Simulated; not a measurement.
# LaAg (Pm-3m): notebook

The runs below take LaAg through band structure, with PBEsol.

Everything below comes from runs of the program. Logs are shortened: lines on timing, memory, paths and dates and some standing lists are left out, and cuts for length are marked.

## 1. Starting point

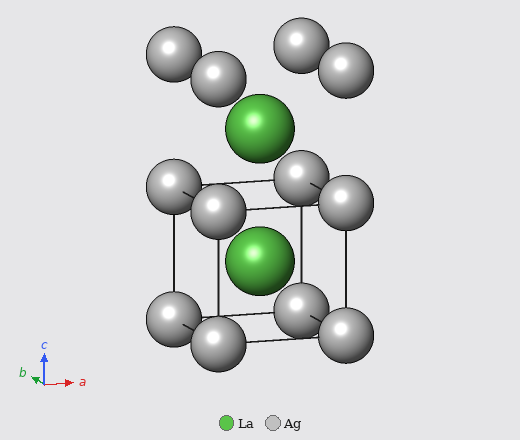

The structure, seen slightly off an axis (lanthanum green, silver light grey).

## 2. Band structure, PBEsol

input.yaml

```yaml
crystal:
  lattice:
    - [3.76, 0.0, 0.0]
    - [0.0, 3.76, 0.0]
    - [0.0, 0.0, 3.76]
  atoms:
    - { symbol: La, position: [0.5, 0.5, 0.5] }
    - { symbol: Ag, position: [0.0, 0.0, 0.0] }
kpoints:
  mp_grid: { grid: [5, 5, 5] }
  band_path:
    path:
      - [0.0, 0.0, 0.0]
      - [0.0, 0.5, 0.0]
      - [0.5, 0.5, 0.0]
      - [0.0, 0.0, 0.0]
      - [0.5, 0.5, 0.5]
      - [0.0, 0.5, 0.0]
    npoints: 6
scf:
  occupations: { method: fermi_dirac, width: 0.05 }
hamiltonian:
  xc: pbesol
  pseudopotentials: { kind: all_electron, lapw: { basis_error: 0.001 } }
output:
  forces: true
  stress: true
  eigenvalues: true
```

Potentials or basis: all-electron LAPW, scalar-relativistic.

The run is started by

```bash
$ dft run input.yaml --threads 2 --pin off --max-ram 6144MiB --backend cpu --events-out ev --progress --plain --runs-dir out
```

Log:

```text
Warning: RAYON_NUM_THREADS=2 ignored (pool sized by the plan → 2); use --threads N
LAPW: plane waves up to 6.641 Å⁻¹, error target 1.0e-3 eV per atom; small_component_spin mean_spin; Ag in spheres of 1.682 Å, 19 of its electrons in bands, Dirac shells []; La in spheres of 1.574 Å, 29 of its electrons in bands, Dirac shells [] (how accurate: hamiltonian.pseudopotentials.lapw.basis_error, Limitations)
Engine: dft, aarch64-unknown-linux-gnu
Pseudopotentials: kind: all_electron
Pseudopotential: La, LAPW, valence charge 29, lapw/all_electron/scalar/gaussian/La, Koelling and Harmon's equation, gaussian nucleus
Pseudopotential: Ag, LAPW, valence charge 19, lapw/all_electron/scalar/gaussian/Ag, Koelling and Harmon's equation, gaussian nucleus
Functional definition: PBEsol
  exchange = pbesol_x
  correlation = pbesol_c
Crystal: 2 atoms, lattice volume = 53.157 Å³
Basis set: ecut = 168.01684685811614 eV, 251 PW (Γ), exchange–correlation at level 2
Bands: 29, of which v1, the nominal top of the filled ones, is band 24 counted from 1 (23 counted from 0)
Symmetry: 48 space group operations
Space group: Pm-3m (ITA 221), of the structure as read, at distance tolerance 3.8e-5 Å
k-points: 10 of 125
Non-local potential: La, projectors of the file, none
Non-local potential: Ag, projectors of the file, none
Initial density: superposition of atomic densities (chi_scale 0.1, normalization cell, long waves kept (reshape's long-wave potential 0.00 eV rms))
Initial wavefunctions: plane waves of lowest kinetic energy (no species holds an atomic orbital)
Functional: x = pbesol(κ = 0.804, μ = 0.12345679012345678), c = pbesol(β = 0.046)
iter 1 solved again at ethr=5.59e-4 eV; its pass at ethr=1.00e-1 eV (dr2=2.68e-1 eV) is discarded
SCF iter   1: F=—  HF=-375608.780498 eV  |F-HF|=—  |Δ(HF+E_count)|=         —  Δρ=1.79e-2  dr2=2.69e-1  ethr=5.59e-4  ⟨swp⟩=2.3  Hψ=1919  notcnv=0
preconditioner: auto → Resta (q_TF=auto, 2.682 Å⁻¹)  ε∞=8.8  [insulator: Δε(μ)=0.123 eV  Ē_g=8.147 eV  σ=0.050 eV  W_gap=0.54  n_scr=18 (ndim 8)  ℏωp=22.8 eV  f_vac=0.000  D(μ)=2.47/eV (n_scr^D=26)  ε∞_Penn≈8.8]
SCF iter   2: F=—  HF=-375608.933582 eV  |F-HF|=—  |Δ(HF+E_count)|=   1.53e-1  Δρ=1.82e-2  dr2=4.50e-1  ethr=5.59e-4  ⟨swp⟩=3.0  Hψ=1054  notcnv=0
SCF iter   3: F=—  HF=-375607.890976 eV  |F-HF|=—  |Δ(HF+E_count)|=    1.04e0  Δρ=7.29e-3  dr2=6.50e-2  ethr=5.59e-4  ⟨swp⟩=3.0  Hψ=1043  notcnv=0
iter 4 solved again at ethr=9.73e-6 eV; its pass at ethr=1.35e-4 eV (dr2=4.67e-3 eV) is discarded
SCF iter   4: F=—  HF=-375607.863536 eV  |F-HF|=—  |Δ(HF+E_count)|=         —  Δρ=2.56e-3  dr2=4.66e-3  ethr=9.73e-6  ⟨swp⟩=2.0  Hψ=1588  notcnv=0
the basis was enlarged: its passes take 171.8 KiB over the memory plan, 2 of 2 planned eigensolver slots
SCF iter   5: F=—  HF=-375607.862657 eV  |F-HF|=—  |Δ(HF+E_count)|=   8.78e-4  Δρ=1.39e-3  dr2=1.75e-3  ethr=9.72e-6  ⟨swp⟩=2.0  Hψ=945  notcnv=0
SCF iter   6: F=—  HF=-375607.861990 eV  |F-HF|=—  |Δ(HF+E_count)|=   6.68e-4  Δρ=2.41e-4  dr2=2.61e-5  ethr=3.64e-6  ⟨swp⟩=2.2  Hψ=949  notcnv=0
SCF iter   7: F=—  HF=-375607.861833 eV  |F-HF|=—  |Δ(HF+E_count)|=   1.57e-4  Δρ=2.09e-4  dr2=5.93e-5  ethr=5.43e-8  ⟨swp⟩=3.0  Hψ=1021  notcnv=0
SCF iter   8: F=—  HF=-375607.861789 eV  |F-HF|=—  |Δ(HF+E_count)|=   4.40e-5  Δρ=9.60e-5  dr2=1.25e-5  ethr=5.43e-8  ⟨swp⟩=2.6  Hψ=953  notcnv=0
SCF iter   9: F=—  HF=-375607.861781 eV  |F-HF|=—  |Δ(HF+E_count)|=   7.40e-6  Δρ=7.76e-6  dr2=3.25e-8  ethr=2.61e-8  ⟨swp⟩=2.8  Hψ=956  notcnv=0
SCF iter  10: F=-375607.861781 eV  HF=-375607.861781 eV  |F-HF|=3.61e-9  |Δ(HF+E_count)|=   1.64e-8  Δρ=2.06e-6  dr2=2.41e-9  ethr=6.78e-11  ⟨swp⟩=3.0  Hψ=1001  notcnv=0
SCF 1 converged in 10 iterations: F = -375607.861781 eV  dr2 = 2.41e-9
NSCF: frozen V_eff on 31 k-points
SCF converged after 10 iterations
Free energy (F): -375607.861781 eV
Harris-Foulkes:  -375607.861781 eV  (|F-HF|=3.61e-9)
Internal energy: -375607.837714 eV  (E = F + TS)
E sigma→0 (E₀):  -375607.849748 eV
Entropy (-TS):   -0.024068 eV (-12.034 meV/atom)
Fermi energy:    15.917635 eV
--- Per-component energies (eV) ---
  E_band       = -2625.901899
  E_kinetic    = 397879.891269
  E_xc         = -9457.107853
  E_electrostatic = -764030.621130  (all electrons and nuclei)
  E_smearing   = -0.024068  (= −TS)
  E_closure    = 0.000000  (closes the sum)
  E_atoms      = -375598.802137  (free atoms, spherical and without spin; not in F)
  Σ components = -375607.861781   (vs F -375607.861781, Δ=0.00e0)
  Basis errors (estimates in eV, not in F): energy 2.7e-4 per atom: plane waves 2.4e-4 (1.3e-4 summed), levels above the bands 4.7e-17, relativity 1.2e-8, radial functions 2.4e-5, core shells 4.8e-9; eigenvalues (radial functions only) 9.0e-7; not estimated: angular momenta, meshes, grids; target (lapw.basis_error) 1.0e-3; muffin-tin radii Ag 1.682 Å, La 1.574 Å
--- Forces (eV/Å), atoms counted from 1 ---
  atom   1  La     0.00000000     0.00000000     0.00000000
  atom   2  Ag    -0.00000000     0.00000000     0.00000000
  max |Σ_I F_I| component: 6.11e-30 eV/Å
--- Stress (GPa, compression-positive) ---
       -0.173746       0.000000       0.000000
        0.000000      -0.173746       0.000000
        0.000000       0.000000      -0.173746
  P = ⅓ Tr σ = -0.1737 GPa (-1.737 kbar)
--- Band table (eV; the first three rows and the last of 10) ---
  k-point 0: bands = ["-243.4721", "-177.1586", "-177.1586", "-177.1586", "-81.3111", "-81.3111", "-81.2995", "-81.2995", "-81.2995", "-76.4215", "-39.8968", "-39.8968", "-39.8968", "-17.0789", "-0.4260", "-0.4260", "-0.4260", "10.5754", "10.5754", "10.6138", "11.2436", "11.2436", "11.2436", "16.0969", "16.0969", "17.5459", "17.5459", "17.5459", "17.5668"]
  k-point 1: bands = ["-243.4721", "-177.1586", "-177.1586", "-177.1586", "-81.3111", "-81.3111", "-81.2995", "-81.2995", "-81.2995", "-76.4214", "-39.8978", "-39.8968", "-39.8968", "-17.0558", "-0.7266", "-0.4057", "-0.4057", "10.6589", "10.8197", "11.2363", "11.2363", "11.2622", "11.2708", "15.9917", "16.2908", "17.3298", "17.5229", "17.5229", "17.5501"]
  k-point 2: bands = ["-243.4721", "-177.1586", "-177.1586", "-177.1586", "-81.3111", "-81.3111", "-81.2995", "-81.2995", "-81.2995", "-76.4214", "-39.8993", "-39.8967", "-39.8967", "-17.0179", "-1.1693", "-0.3725", "-0.3725", "10.8032", "11.2016", "11.2327", "11.2327", "11.2926", "12.8529", "15.0021", "15.8055", "17.3658", "17.3658", "17.4887", "17.5242"]
  k-point 9: bands = ["-243.4721", "-177.1586", "-177.1586", "-177.1586", "-81.3110", "-81.3110", "-81.2995", "-81.2995", "-81.2995", "-76.4213", "-39.8989", "-39.8989", "-39.8989", "-16.9057", "-0.9594", "-0.9572", "-0.9572", "11.0089", "11.1510", "11.1510", "11.5202", "11.5202", "13.7435", "14.6514", "14.6514", "16.8260", "17.5588", "17.5588", "17.5918"]
```

Run time: 6.2 s. Hardware: 2 threads of Arm Neoverse V1, shared host; peak memory 0.26 GiB.

What came out:

| Quantity | Value |
| --- | --- |
| Free energy | -375607.8618 eV |
| Pressure | -0.2 GPa |
| Band gap along the path | none (metal or under the smearing width) |

Levels at the corners of the path, in eV from the Fermi level:
| point | band 21 | band 22 | band 23 | band 24 | band 25 | band 26 | band 27 | band 28 |
| --- | --- | --- | --- | --- | --- | --- | --- | --- |
| Γ | -4.67 | -4.67 | -4.67 | 0.18 | 0.18 | 1.63 | 1.63 | 1.63 |
| X | -4.65 | -4.62 | -2.28 | -1.76 | -0.15 | 1.38 | 1.38 | 1.60 |
| M | -4.97 | -4.28 | -2.64 | 0.89 | 0.89 | 0.89 | 1.61 | 1.64 |
| Γ | -4.67 | -4.67 | -4.67 | 0.18 | 0.18 | 1.63 | 1.63 | 1.63 |
| R | -4.27 | -4.27 | -1.75 | -1.75 | -1.75 | 0.09 | 1.68 | 1.68 |
| X | -4.65 | -4.62 | -2.28 | -1.76 | -0.15 | 1.38 | 1.38 | 1.60 |

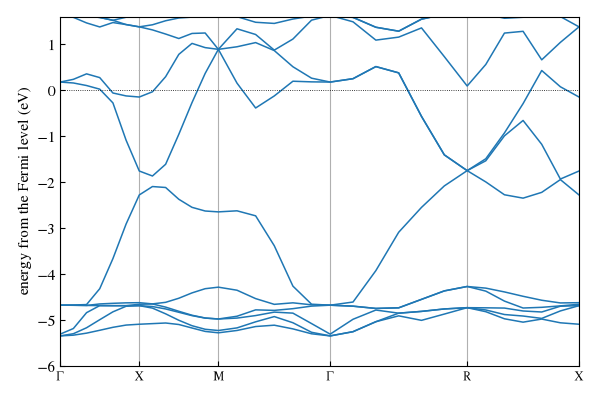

Bands along the path. Deeper bands lie below the picture.

Caveat: the k mesh is thin for a metal, which can move the energy by tens of meV per atom; spin-orbit coupling is left out, which moves the levels of the heavy elements.

## 3. Band structure, PBEsol, spin-orbit coupling, no magnetisation

Changes to input.yaml since step 2:

```diff
@@ -24,2 +24,5 @@
   pseudopotentials: { kind: all_electron, lapw: { basis_error: 0.001 } }
+magnetization:
+  noncollinear: true
+  spin_orbit: true
 output:
```

Potentials or basis: all-electron LAPW, relativistic spinors.

The run is started by

```bash
$ dft run input.yaml --threads 2 --pin off --max-ram 6144MiB --backend cpu --events-out ev --progress --plain --runs-dir out
```

Log:

```text
Warning: RAYON_NUM_THREADS=2 ignored (pool sized by the plan → 2); use --threads N
[... 72 lines left out ...]
  k-point 2: bands = ["-243.3215", "-243.3215", "-189.0924", "-189.0924", "-171.9455", "-171.9455", "-171.9455", "-171.9455", "-83.0088", "-83.0088", "-83.0088", "-83.0088", "-80.0379", "-80.0379", "-80.0379", "-80.0379", "-80.0309", "-80.0309", "-76.4089", "-76.4089", "-43.4518", "-43.4518", "-38.3184", "-38.3184", "-38.3163", "-38.3163", "-16.9886", "-16.9886", "-2.3979", "-2.3979", "-0.1468", "-0.1468", "0.3948", "0.3948", "10.6606", "10.6606", "10.9019", "10.9019", "11.2897", "11.2897", "11.3879", "11.3879", "11.4794", "11.4794", "12.8552", "12.8552", "15.0019", "15.0019", "15.8061", "15.8061", "17.2980", "17.2980", "17.4135", "17.4135", "17.4951", "17.4951", "17.5498", "17.5498"]
  k-point 9: bands = ["-243.3215", "-243.3215", "-189.0924", "-189.0924", "-171.9455", "-171.9455", "-171.9455", "-171.9455", "-83.0088", "-83.0088", "-83.0088", "-83.0088", "-80.0379", "-80.0379", "-80.0379", "-80.0379", "-80.0309", "-80.0309", "-76.4088", "-76.4088", "-43.4528", "-43.4528", "-38.3189", "-38.3189", "-38.3189", "-38.3189", "-16.8760", "-16.8760", "-2.6033", "-2.6033", "-0.2538", "-0.2538", "-0.2516", "-0.2516", "10.8339", "10.8339", "10.9527", "10.9527", "11.2587", "11.2587", "11.6186", "11.6186", "11.6450", "11.6450", "13.7408", "13.7408", "14.6036", "14.6036", "14.6948", "14.6948", "16.8361", "16.8361", "17.5156", "17.5156", "17.5247", "17.5247", "17.6966", "17.6966"]
```

Wall time 37 s (2 threads of Arm Neoverse V1, shared host); peak memory 0.47 GiB.

Results:

```
Free energy             : -375755.9362 eV
Pressure                : -0.2 GPa
Band gap along the path : none (metal or under the smearing width)
```

Levels at the corners of the path, in eV from the Fermi level:
```tsv
point	band 46	band 47	band 48	band 49	band 50	band 51
Γ	-4.46	0.18	0.18	0.18	0.18	1.54
X	-2.28	-1.75	-1.75	-0.15	-0.15	1.31
M	-2.64	0.85	0.85	0.90	0.90	0.94
Γ	-4.46	0.18	0.18	0.18	0.18	1.54
R	-1.82	-1.71	-1.71	-1.71	-1.71	0.10
X	-2.28	-1.75	-1.75	-0.15	-0.15	1.31
```

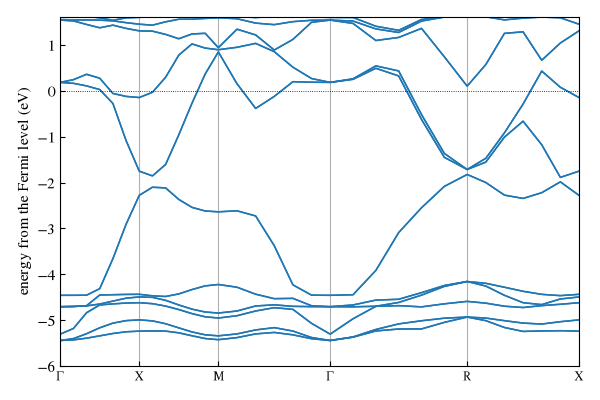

Bands along the path. Deeper bands lie below the picture.

Caveat: the k mesh is thin for a metal, which can move the energy by tens of meV per atom.
